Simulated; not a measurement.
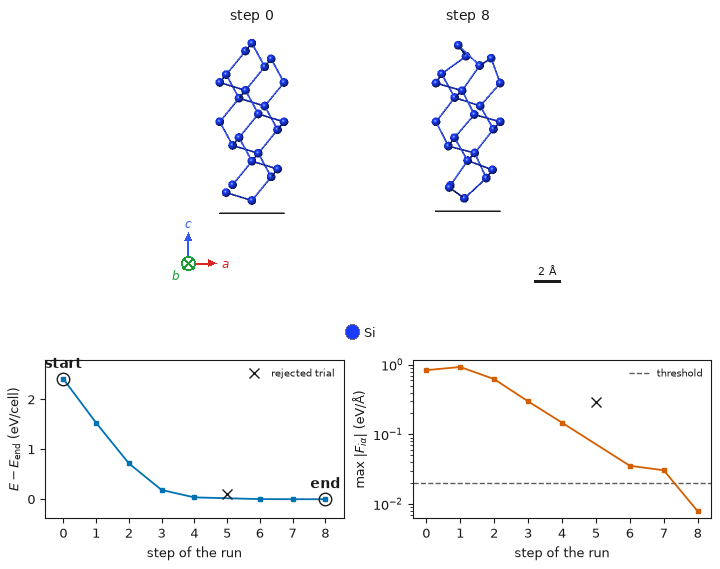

First and last geometry of a relaxation of a slab of composition Si (cut from the Fd-3m phase), with the history of the run. A ball-and-stick model of the cell of the calculation, outlined in the plane, without the vacuum (origin shifted), seen along the b axis.

Case: (2 1 0) slab, atoms relaxed. The slab is the (2 1 0) face of Si.

The calculation used DFT PBEsol, scalar-relativistic, plane waves, PAW. Settings: plane-wave cutoff 420 eV; k-point mesh 7 × 6 × 1; occupations gaussian; smearing width 0.05 eV; no spin polarisation; dipole correction; atoms relaxed in a fixed cell; force threshold 0.02 eV/Å; at most 60 steps.

Read the history and describe the run.

It converged. The largest moves relative to the structure's centre, 0.82 Å, are those of Si atoms. The lattice vectors keep their values. Among the contacts that change: Si–Si 3.842 → 2.718 Å, Si–Si 2.353 → 2.530 Å, Si–Si 2.353 → 2.422 Å, Si–Si 2.353 → 2.399 Å. Bond angles that change, for instance: Si–Si–Si 109.5° → 142.5°, Si–Si–Si 109.5° → 83.6°, Si–Si–Si 109.5° → 88.0°. Over 7 accepted moves (8 points after the start) the energy falls by 2.410 eV per cell of the calculation. The largest force component goes from 0.84 to 0.0079 eV/Å. The line search rejected the trial step at point 5 of the run, counted from 0.

Run time: the PBEsol relaxation behind this (21 atoms in its input) took 15 min on 2 threads of Arm Neoverse V2, with a peak memory of 1.8 GiB. Launch command: `dft run input.yaml --threads 2 --pin off --max-ram 5120MiB --backend cpu --events-out ev --progress --plain --runs-dir out`. The host was shared, so the time is rough. The program was a development build.
